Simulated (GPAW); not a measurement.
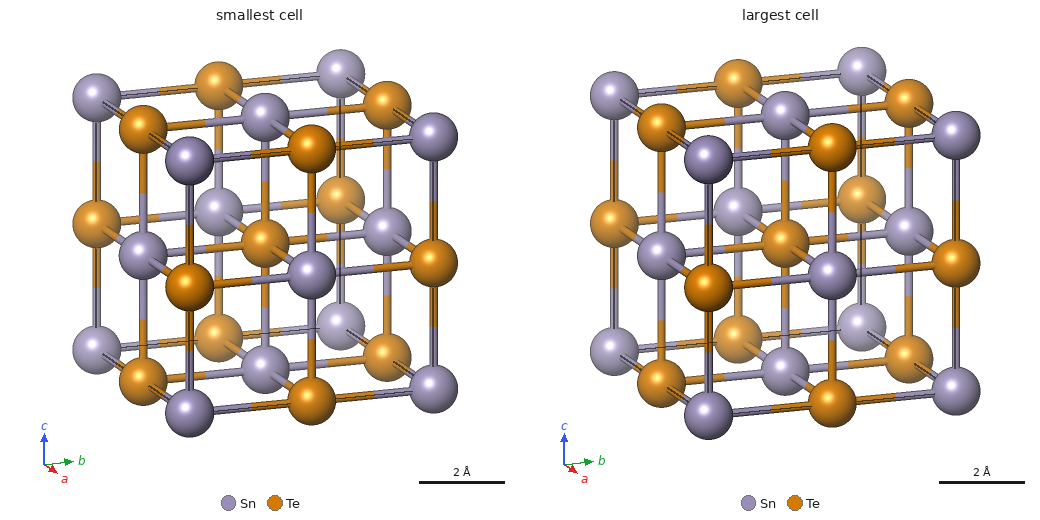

SnTe, rock salt (NaCl type), space group Fm-3m (No. 225), relaxed (cell and atoms, zero pressure) with five choices of dispersion term on top of PBEsol; the smallest and the largest of the relaxed conventional cells are drawn to one scale (sticks follow a distance rule). The start was a structure as deposited in the Crystallography Open Database.

Alike in all runs: GPAW 26.7.0; functional PBEsol; potentials PAW data sets generated in the run's folder for this functional; cutoff 600 eV; k mesh 7 × 7 × 7 on the run's cell of 2 atoms; occupations fermi-dirac, width 0.05 eV; no spin polarisation; no spin-orbit coupling.

| level | volume (Å³/atom) | a (Å) | gap (eV) |
| --- | --- | --- | --- |
| D3 | 30.24 | 6.231 | 0.67 |
| none | 30.83 | 6.271 | 0.67 |
| D3(BJ) | ? | ? | ? |
| D4 | 29.98 | 6.213 | 0.66 |
| D3(BJ)-ATM | 29.66 | 6.191 | 0.64 |

Fill in the row of D3(BJ).

Volume 29.55 Å³/atom; a 6.183 Å; gap 0.63 eV. That is the smallest volume of all.

Order the levels by the relaxed volume, smallest first.

D3(BJ) (29.55 Å³/atom), D3(BJ)-ATM (29.66 Å³/atom), D4 (29.98 Å³/atom), D3 (30.24 Å³/atom), none (30.83 Å³/atom). Rows within a few tenths of a per cent can't be told apart.

Gaps are the least found among the computed k-points; where the band edges lie elsewhere, the true gap is smaller, at times by an eV.

Caveat: the grids may change between steps; spin-orbit coupling is left out, which shifts the gaps of compounds of heavy elements.

Timing: 5 timed runs behind this (inputs of 2 atoms) took 73 s to 2.2 min of wall time each (median 89 s), on one thread of Intel Xeon Platinum 8375C (Ice Lake). For example: PBEsol+D3 cell relaxation, 73 s; PBEsol cell relaxation, 86 s; PBEsol+D3(BJ) cell relaxation, 89 s; PBEsol+D4 cell relaxation, 2.2 min. Each time covers all that its run computed. The hosts were shared with other jobs.
